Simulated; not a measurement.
**Two runs on WP₂**

System: WP₂ (6 atoms in the cell).
Method of run 1: DFT PBE, spin-orbit coupling, plane waves, PAW.

The structure derives from an entry of the Crystallography Open Database. Text and figures count atoms from 1; the logs count them from 0 in places.

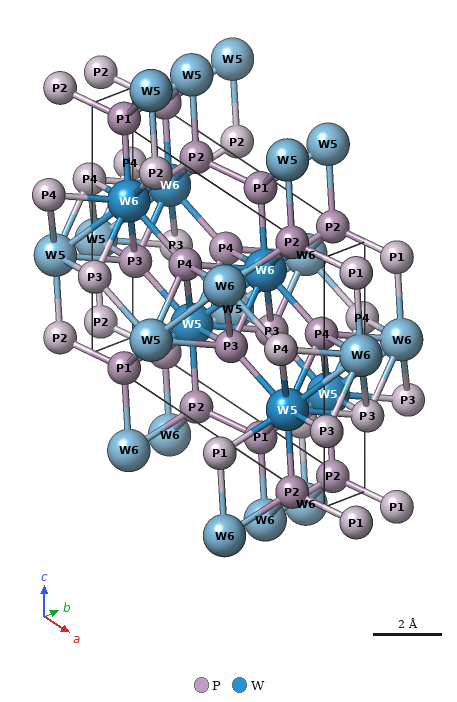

The input geometry (ball-and-stick view of the cell 2 times as large as that of the calculation, set on its symmetry axes, seen slightly off an axis; neighbours outside the cell are drawn fainter; atoms are numbered from 1 in the order of the input).

**The input, run 1**
```yaml
crystal:
  lattice:
    - [4.2499995511, -1.5839998327, 0.0]
    - [4.2499995511, 1.5839998327, 0.0]
    - [-3.6613396132, 0.0, 6.5065893128]
  atoms:
    - { symbol: P, position: [0.138, 0.138, 0.0241] }
    - { symbol: P, position: [0.862, 0.862, 0.9759] }
    - { symbol: P, position: [0.5988, 0.5988, 0.3968] }
    - { symbol: P, position: [0.4012, 0.4012, 0.6032] }
    - { symbol: W, position: [0.8418, 0.8418, 0.2935] }
    - { symbol: W, position: [0.1582, 0.1582, 0.7065] }
basis:
  ecutwfc: 420
  ecutrho_ratio: 4
kpoints:
  mp_grid: { grid: [6, 6, 4] }
hamiltonian:
  xc: pbe
scf:
  occupations: { method: gaussian, width: 0.05 }
output:
  forces: true
  stress: true
  eigenvalues: true
  populations: true
  topological_invariants: true
magnetization:
  noncollinear: true
  spin_orbit: true
```

Command:
```bash
dft run input.yaml --threads 8 --pin off --max-ram 15360MiB --backend cpu --events-out ev --progress --plain --runs-dir out
```

Hardware: 8 threads of Intel Xeon @ 2.50GHz (Skylake/Cascade Lake), 64 GiB of memory available, shared host.

**Output, shortened to warnings, some set-up lines, iterations and results (run 1)**
```
Basis set: ecut = 420 eV, 1737 PW (Γ), exchange–correlation on 64×64×100 points (8 copies of the dense FFT grid, shifted against one another)
Symmetry: 4 space group operations + 4 with time reversal
k-points: 47 of 144
Initial density: superposition of atomic densities (chi_scale 0.1, normalization cell, long waves kept (reshape's long-wave potential 0.01 eV rms))
[...]
SCF iter   1: F=—  HF=-23844.300954 eV  |F-HF|=—  |Δ(HF+E_count)|=         —  Δρ=4.88e-2  dr2=1.63e0  dr2_m=0.00e0 (ungated)  ethr=3.10e-3  |M|=0.00e0 ∫|m|=0.00e0 μB  …
SCF iter   2: F=—  HF=-23844.103932 eV  |F-HF|=—  |Δ(HF+E_count)|=   1.97e-1  Δρ=3.61e-2  dr2=8.75e-1  dr2_m=0.00e0 (ungated)  ethr=3.10e-3  |M|=0.00e0 ∫|m|=0.00e0 μB  …
SCF iter   3: F=—  HF=-23843.911559 eV  |F-HF|=—  |Δ(HF+E_count)|=   1.92e-1  Δρ=7.87e-3  dr2=5.98e-2  dr2_m=0.00e0 (ungated)  ethr=1.82e-3  |M|=0.00e0 ∫|m|=0.00e0 μB  …
SCF iter   4: F=—  HF=-23843.900492 eV  |F-HF|=—  |Δ(HF+E_count)|=   1.11e-2  Δρ=1.91e-3  dr2=4.79e-3  dr2_m=0.00e0 (ungated)  ethr=1.25e-4  |M|=0.00e0 ∫|m|=0.00e0 μB  …
SCF iter   5: F=—  HF=-23843.900853 eV  |F-HF|=—  |Δ(HF+E_count)|=   3.61e-4  Δρ=3.71e-4  dr2=2.11e-4  dr2_m=0.00e0 (ungated)  ethr=9.97e-6  |M|=0.00e0 ∫|m|=0.00e0 μB  …
SCF iter   6: F=—  HF=-23843.900869 eV  |F-HF|=—  |Δ(HF+E_count)|=   1.58e-5  Δρ=8.42e-5  dr2=7.97e-6  dr2_m=0.00e0 (ungated)  ethr=4.39e-7  |M|=0.00e0 ∫|m|=0.00e0 μB  …
SCF iter   7: F=—  HF=-23843.900816 eV  |F-HF|=—  |Δ(HF+E_count)|=   5.27e-5  Δρ=2.04e-5  dr2=6.12e-7  dr2_m=0.00e0 (ungated)  ethr=1.66e-8  |M|=0.00e0 ∫|m|=0.00e0 μB  …
SCF iter   8: F=-23843.900816 eV  HF=-23843.900816 eV  |F-HF|=2.08e-9  |Δ(HF+E_count)|=   2.70e-8  Δρ=4.41e-6  dr2=1.98e-8  dr2_m=0.00e0 (ungated)  ethr=2.08e-10  |M|=0.00e0 …
SCF 1 converged in 8 iterations: F = -23843.900816 eV  dr2 = 1.98e-8
NSCF: frozen V_eff on 21 k-points
SCF converged after 8 iterations
Magnetization: |M| = 0.0000 μB,  M = (+0.0000, +0.0000, +0.0000) μB
Absolute magnetization: 0.0000 μB (∫|m|)
  site 0: m = (+0.0000, +0.0000, +0.0000) μB, |m| = 0.0000 μB  (R = 0.90 Å)
  site 1: m = (+0.0000, +0.0000, +0.0000) μB, |m| = 0.0000 μB  (R = 0.90 Å)
  site 2: m = (+0.0000, +0.0000, +0.0000) μB, |m| = 0.0000 μB  (R = 1.03 Å)
  site 3: m = (+0.0000, +0.0000, +0.0000) μB, |m| = 0.0000 μB  (R = 1.03 Å)
  site 4: m = (+0.0000, +0.0000, +0.0000) μB, |m| = 0.0000 μB  (R = 1.01 Å)
  site 5: m = (+0.0000, +0.0000, +0.0000) μB, |m| = 0.0000 μB  (R = 1.01 Å)
Free energy (F): -23843.900816 eV
Harris-Foulkes:  -23843.900816 eV  (|F-HF|=2.08e-9)
Internal energy: -23843.898832 eV  (E = F + TS)
E sigma→0 (E₀):  -23843.899824 eV
Entropy (-TS):   -0.001984 eV (-0.331 meV/atom)
Fermi energy:    15.739270 eV
--- Per-component energies (eV) ---
  E_band       = -198.168711
  E_kinetic    = 1197.408938
  E_local      = -2135.319501  (includes V_loc(G=0)·N_el)
  E_nonlocal   = 124.634516
  E_hartree    = 811.772292
  E_xc         = -786.145811
  E_vxc        = -729.918799  (∫ρ·V_xc dr)
  E_paw        = -19444.160919  (= ΣΔE_a)
  E_vpaw       = -278.517945  (= ΣTr[D̂ρ^β])
  E_aug_tail   = -0.000105  (compensation charges beyond the density's cutoff)
  E_ewald      = -3612.088243
  E_smearing   = -0.001984  (= −TS)
  E_closure    = -0.000000  (closes the sum)
  Σ components = -23843.900816   (vs F -23843.900816, Δ=0.00e0)
--- Forces (eV/Å), atoms counted from 1 ---
  atom   1  P     -0.02891981    -0.00000000     0.03904212
  atom   2  P      0.02891981     0.00000000    -0.03904212
  atom   3  P      0.12893725    -0.00000000     0.13555889
  atom   4  P     -0.12893725     0.00000000    -0.13555889
  atom   5  W     -0.05988360    -0.00000000     0.06114481
  atom   6  W      0.05988360     0.00000000    -0.06114481
  max |Σ_I F_I| component: 2.78e-17 eV/Å
--- Stress (GPa, compression-positive) ---
        3.072641      -0.000000       0.378961
       -0.000000       3.314228       0.000000
        0.378961       0.000000       3.631882
  P = ⅓ Tr σ = 3.3396 GPa (33.396 kbar)
--- Löwdin populations: 6 sites ---
  site symbol       q [e]
     0      P      4.8943
     1      P      4.8943
     2      P      5.0016
     3      P      5.0016
     4      W     13.8198
     5      W     13.8198
  spilling = 0.011847 (of n_electrons = 48.000000)
--- Topological invariants of the lowest 48 bands, as many as the electrons (of this functional, at the state reached) ---
  Z2 = 0;(000), z4 = 0
  bands 48 and 49 are separated throughout the zone, as estimated from the states at the SCF's k-points
[...]
```

For run 2 the input was changed thus:
```diff
-  mp_grid: { grid: [6, 6, 4] }
+  mp_grid: { grid: [4, 4, 2] }
+  hubbard: { sites: [{ species: W, l: d, u_eff: 2.0 }], double_counting: fll }
-  eigenvalues: true
-  populations: true
-  topological_invariants: true
```

How does run 2 compare with run 1?

The total energies belong to different models, so their difference says nothing on which is more stable or more accurate. The pressure goes from 3.34 to 3.53 GPa. The largest force goes from 0.187 to 0.234 eV/Å. The SCF takes 9 iterations against 8. The irreducible k-points go from 47 to 14. On the same kind of shared host run 2 took about 0.039 times as long.

**Output, shortened to warnings, some set-up lines, iterations and results (run 2)**
```
Basis set: ecut = 420 eV, 1737 PW (Γ), exchange–correlation on 64×64×100 points (8 copies of the dense FFT grid, shifted against one another)
Symmetry: 4 space group operations + 4 with time reversal
k-points: 14 of 32
Initial density: superposition of atomic densities (chi_scale 0.1, normalization cell, long waves kept (reshape's long-wave potential 0.01 eV rms))
[...]
SCF iter   1: F=—  HF=-23838.985845 eV  |F-HF|=—  |Δ(HF+E_count)|=         —  Δρ=5.11e-2  dr2=1.92e0  dr2_m=0.00e0 (ungated)  ethr=3.10e-3  |M|=0.00e0 ∫|m|=0.00e0 μB  …
SCF iter   2: F=—  HF=-23838.849541 eV  |F-HF|=—  |Δ(HF+E_count)|=   1.36e-1  Δρ=3.56e-2  dr2=8.22e-1  dr2_m=0.00e0 (ungated)  ethr=3.10e-3  |M|=0.00e0 ∫|m|=0.00e0 μB  …
SCF iter   3: F=—  HF=-23838.901688 eV  |F-HF|=—  |Δ(HF+E_count)|=   5.21e-2  Δρ=1.18e-2  dr2=1.51e-1  dr2_m=0.00e0 (ungated)  ethr=1.71e-3  |M|=0.00e0 ∫|m|=0.00e0 μB  …
SCF iter   4: F=—  HF=-23838.879510 eV  |F-HF|=—  |Δ(HF+E_count)|=   2.22e-2  Δρ=2.72e-3  dr2=9.57e-3  dr2_m=0.00e0 (ungated)  ethr=3.15e-4  |M|=0.00e0 ∫|m|=0.00e0 μB  …
SCF iter   5: F=—  HF=-23838.879342 eV  |F-HF|=—  |Δ(HF+E_count)|=   1.69e-4  Δρ=7.06e-4  dr2=4.59e-4  dr2_m=0.00e0 (ungated)  ethr=1.99e-5  |M|=0.00e0 ∫|m|=0.00e0 μB  …
SCF iter   6: F=—  HF=-23838.879418 eV  |F-HF|=—  |Δ(HF+E_count)|=   7.68e-5  Δρ=2.26e-4  dr2=8.21e-5  dr2_m=0.00e0 (ungated)  ethr=9.56e-7  |M|=0.00e0 ∫|m|=0.00e0 μB  …
SCF iter   7: F=—  HF=-23838.879365 eV  |F-HF|=—  |Δ(HF+E_count)|=   5.38e-5  Δρ=4.20e-5  dr2=2.52e-6  dr2_m=0.00e0 (ungated)  ethr=1.71e-7  |M|=0.00e0 ∫|m|=0.00e0 μB  …
SCF iter   8: F=—  HF=-23838.879365 eV  |F-HF|=—  |Δ(HF+E_count)|=   1.90e-7  Δρ=1.32e-5  dr2=2.08e-7  dr2_m=0.00e0 (ungated)  ethr=5.25e-9  |M|=0.00e0 ∫|m|=0.00e0 μB  …
SCF iter   9: F=-23838.879365 eV  HF=-23838.879365 eV  |F-HF|=7.13e-10  |Δ(HF+E_count)|=   1.87e-8  Δρ=2.67e-6  dr2=7.52e-9  dr2_m=0.00e0 (ungated)  ethr=2.08e-10  |M|=0.00e0 …
SCF 1 converged in 9 iterations: F = -23838.879365 eV  dr2 = 7.52e-9
SCF converged after 9 iterations
Magnetization: |M| = 0.0000 μB,  M = (+0.0000, +0.0000, +0.0000) μB
Absolute magnetization: 0.0000 μB (∫|m|)
  site 0: m = (+0.0000, +0.0000, +0.0000) μB, |m| = 0.0000 μB  (R = 0.90 Å)
  site 1: m = (+0.0000, +0.0000, +0.0000) μB, |m| = 0.0000 μB  (R = 0.90 Å)
  site 2: m = (+0.0000, +0.0000, +0.0000) μB, |m| = 0.0000 μB  (R = 1.03 Å)
  site 3: m = (+0.0000, +0.0000, +0.0000) μB, |m| = 0.0000 μB  (R = 1.03 Å)
  site 4: m = (+0.0000, +0.0000, +0.0000) μB, |m| = 0.0000 μB  (R = 1.01 Å)
  site 5: m = (+0.0000, +0.0000, +0.0000) μB, |m| = 0.0000 μB  (R = 1.01 Å)
Free energy (F): -23838.879365 eV
Harris-Foulkes:  -23838.879365 eV  (|F-HF|=7.13e-10)
Internal energy: -23838.876079 eV  (E = F + TS)
E sigma→0 (E₀):  -23838.877722 eV
Entropy (-TS):   -0.003286 eV (-0.548 meV/atom)
Fermi energy:    15.838936 eV
--- Per-component energies (eV) ---
  E_band       = -197.314526
  E_kinetic    = 1197.867374
  E_local      = -2137.256169  (includes V_loc(G=0)·N_el)
  E_nonlocal   = 124.951169
  E_hartree    = 813.228859
  E_xc         = -786.138317
  E_vxc        = -729.915107  (∫ρ·V_xc dr)
  E_hubbard    = 4.919626  (on-site DFT+U / exact-exchange correction)
  E_vhub       = -0.642457  (the Hubbard potential's part of the band-sum identity)
  E_paw        = -19444.360273  (= ΣΔE_a)
  E_vpaw       = -278.777495  (= ΣTr[D̂ρ^β])
  E_aug_tail   = -0.000105  (compensation charges beyond the density's cutoff)
  E_ewald      = -3612.088243
  E_smearing   = -0.003286  (= −TS)
  E_closure    = 0.000000  (closes the sum)
  Σ components = -23838.879365   (vs F -23838.879365, Δ=0.00e0)
--- Hubbard shell moments (per corrected site; Tr N, ν in electrons; μ in μ_B) ---
  shell 0: Tr N=5.2409  μ_S=(+0.0000, -0.0000, +0.0000)  μ_L=(-0.0000, +0.0000, +0.0000)  μ=(-0.0000, +0.0000, +0.0000)  ν=0.0874 along (+0.825, +0.000, +0.565)
  shell 1: Tr N=5.2409  μ_S=(+0.0000, -0.0000, +0.0000)  μ_L=(-0.0000, -0.0000, +0.0000)  μ=(-0.0000, -0.0000, +0.0000)  ν=0.0874 along (+0.825, +0.000, +0.565)
--- Forces (eV/Å), atoms counted from 1 ---
  atom   1  P     -0.03935030    -0.00000000     0.05350714
  atom   2  P      0.03935030     0.00000000    -0.05350714
  atom   3  P      0.02505795    -0.00000000     0.05181763
  atom   4  P     -0.02505795     0.00000000    -0.05181763
  atom   5  W     -0.16715193    -0.00000000     0.16413978
  atom   6  W      0.16715193     0.00000000    -0.16413978
  max |Σ_I F_I| component: 2.78e-17 eV/Å
--- Stress (GPa, compression-positive) ---
        2.491959      -0.000000      -0.369902
       -0.000000       4.574955       0.000000
       -0.369902       0.000000       3.517522
  P = ⅓ Tr σ = 3.5281 GPa (35.281 kbar)
Occupation matrices written to [file]
```

**The two runs side by side**

```tsv
quantity	run 1	run 2
outcome	converged	converged
free energy per atom (eV)	−3973.9835	−3973.1466
energy per atom, smearing taken to zero (eV)	−3973.9833	−3973.1463
gap on the mesh (eV)	0.00	–
net moment of the cell (μB)	0.00	0.00
absolute moment of the cell (μB)	0.00	0.00
pressure (GPa)	3.34	3.53
largest force (eV/Å)	0.187	0.234
SCF iterations	8	9
irreducible k-points	47	14
plane waves at Γ	1737	1737
wall time (shared host)	98 s	3.8 s
```

For run 2: These settings are looser than, or depart from, a standard set-up, so the numbers are not reference values for this system.
